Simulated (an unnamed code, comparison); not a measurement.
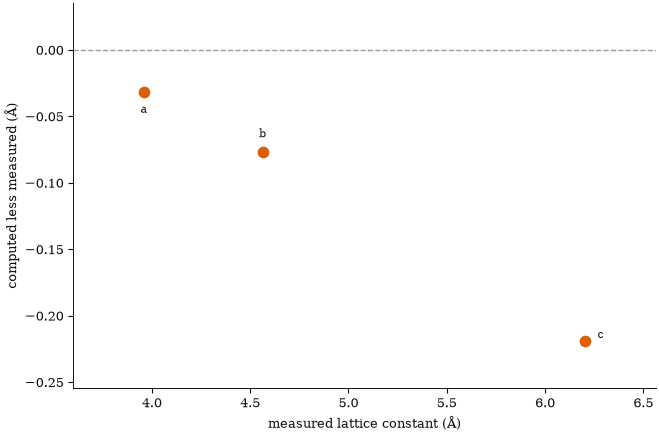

The figure shows the comparison of calculated and measured values of the lattice constant for LaNiC₂ (orthorhombic Amm2), space group Amm2 (No. 38). The deviations are plotted against the measured values.

How it was computed, with the unnamed code: density functional and related methods for the ideal system with static nuclei, beside a published experiment.

method LDA; wave cutoff 420 eV; k mesh 10x12x12.

The measurement: powder XRD, Rietveld refinement; powder.

How well does the calculation follow the measurement?

The mean deviation, computed less measured, is −0.109 Å and the mean absolute deviation 0.109 Å; every computed value is too low.

Which value is missed most?

The largest miss is that of c: 5.984 computed against 6.203 Å measured.

Notes kept with the whole set of runs made for this paper; some concern runs or levels that aren't shown here:
- Cells, moduli and phonons were computed without spin-orbit coupling.
- The runs used are flagged as follows: more bands were taken in during the run (LDA elastic on 10×12×12).
- Plain PBE (with or without D3, U or spin-orbit coupling) is not among the levels shown.
- r2SCAN is not among the levels shown.

The computed values:

| value | computed lattice constant (Å) | measured |
| --- | --- | --- |
| a | 3.928 | 3.960 |
| b | 4.487 | 4.564 |
| c | 5.984 | 6.203 |

Cost: 4 of the runs behind this (unnamed code; inputs of 4 atoms) took 75 s to 38 min of wall time each, on 2 threads of Arm Neoverse V1 or Intel Xeon 6975P-C (Granite Rapids). Of these: LDA cell relaxation, 75 s; LDA elastic-constant run, 13 min. The times give a sense of scale, and aren't a controlled comparison. The hosts were shared, and the unnamed code was a development build.
